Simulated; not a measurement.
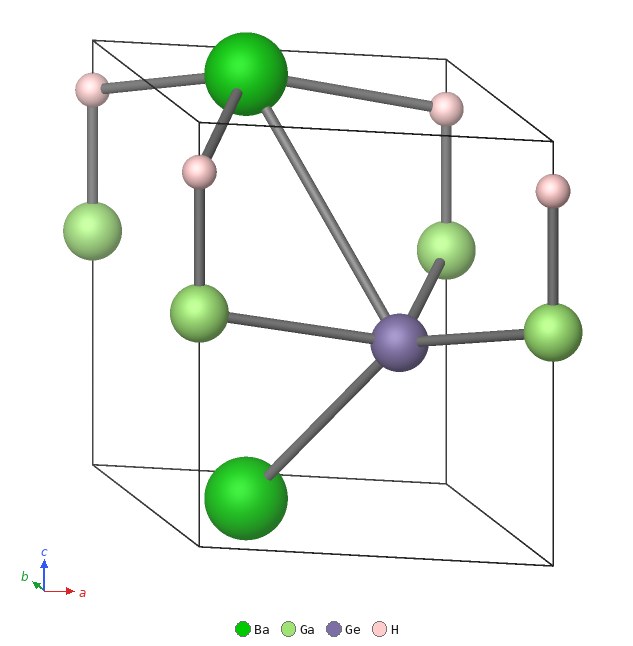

The image is a ball-and-stick drawing of a crystal, viewed slightly off an axis. The frame is the conventional unit cell; atoms at its boundary are shown with their periodic copies.

Sticks mark Ba–Ge up to 4.35 Å, Ba–H up to 3.28 Å, Ga–Ge up to 3.15 Å, Ga–H up to 2.09 Å (cut-off distances).

Find the formula by counting the atoms in the cell.

Answer. BaGaGeH. The cell holds 1 Ba, 1 Ga, 1 Ge, 1 H, counting shared atoms by their share.

Lattice type?

Answer. Primitive hexagonal lattice; the crystal system is trigonal.

Assign the space group.

Answer. P3m1 (No. 156), with Ba on 1b, Ga on 1a, Ge on 1c and H on 1a.

What kind of network do the bonds form?

Answer. With all bonds counted the structure is a three-dimensional framework. Leaving out the bonds to Ba, what remains is GaGeH layers parallel to (001).

Its origin is a structure as deposited in the Crystallography Open Database. Earlier steps of the study may have refined or changed the cell and positions. It went into a calculation with the program.

Time and hardware: a run of the PBE single point behind this (4 atoms in its input) took 2.9 s of wall time on one thread (processor not recorded). The program was a development build.
